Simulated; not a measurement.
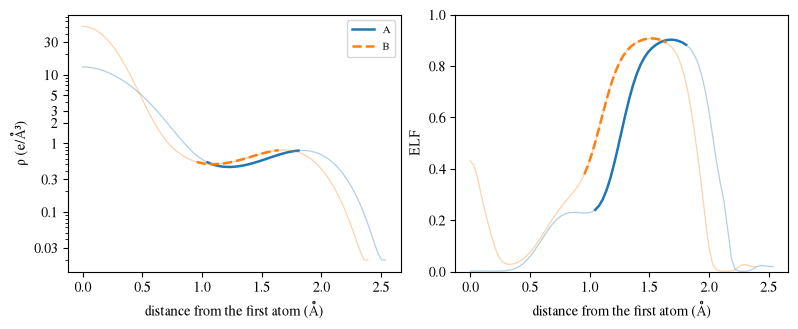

*In3GaP4. Valence pseudo-density and ELF along straight lines between neighbouring atoms. Thin, pale parts lie inside the atomic spheres.*

Space group P-43m; a cell that goes back to a database of computed crystals (as listed there, or changed since), not necessarily the ambient phase.

The calculation used DFT PBEsol, scalar-relativistic, plane waves, PAW.

Core electrons are frozen (PAW), and the valence fields are smoothed inside the atomic spheres.

> Which curve belongs to which contact (Ga–P and In–P)? The first atom named is at distance zero.

Curve A: In–P (2.54 Å): the density is about 0.46 e/Å³ at the midpoint; the ELF peaks at about 0.90 in the valence shell of P, 0.9 Å from its nucleus, and is about 0.55 at the midpoint. Curve B: Ga–P (2.39 Å): the density is about 0.51 e/Å³ at the midpoint; the ELF peaks at about 0.90 in the valence shell of P, 0.9 Å from its nucleus, and is about 0.75 at the midpoint.

The PBEsol cell relaxation behind this (8 atoms in its input) took 87 s of wall time on one thread of Arm Neoverse V1, with a peak memory of 0.46 GiB. The host was shared with other jobs. The program was a development build.
